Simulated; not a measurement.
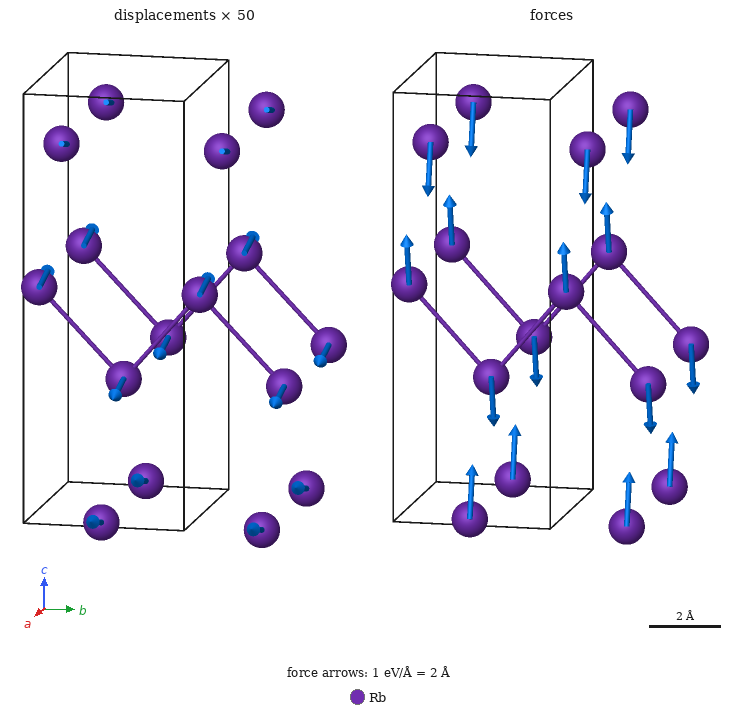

Left: a symmetric starting cell of Rb, with blue arrows for the displacements applied to it (without the part that the change of the cell carries along). Right: the displaced structure with the computed forces. Besides, the cell is strained by −2.2 % along b, −3.8 % along a, none along the third axis (volume −5.9 %). Style: ball-and-stick. Shown: the cell of the calculation, repeated 2 × 2 × 1 with one cell outlined, slightly off an axis.

These are results of DFT PBE, scalar-relativistic, plane waves, PAW, not measurements. Set-up: plane-wave cutoff 420 eV; k-point mesh 8 × 10 × 4; occupations gaussian; smearing width 0.1 eV; no spin polarisation.

> How do the forces relate to the distortion?

Atoms are displaced by 0.03 Å relative to the cell. No relaxation follows. The starting cell wasn't computed here and needn't be at equilibrium, so the pressure needn't be due to the change alone. The pressure is 1.4 GPa (not all of it need come from the change, since the unchanged cell can be under pressure at this level too). The principal stresses (compression positive) are 2.5 GPa along c, 2.1 GPa along b, −0.5 GPa along a. The largest forces, 0.78 eV/Å, act on 4 Rb atoms of the calculation's cell. Among the bonded contacts that change: Rb–Rb 3.563 → 3.528 Å. The space group stays Pnma (No. 62). The forces point largely across the displacements (cosine −0.01).

Timing: the PBE single point behind this (4 atoms in its input) took 66 s of wall time on one thread (processor not recorded). Command: `dft run input.yaml --threads 1 --pin off --max-ram 1331MiB --backend cpu --events-out ev --progress --plain --runs-dir out`. The program was a development build.
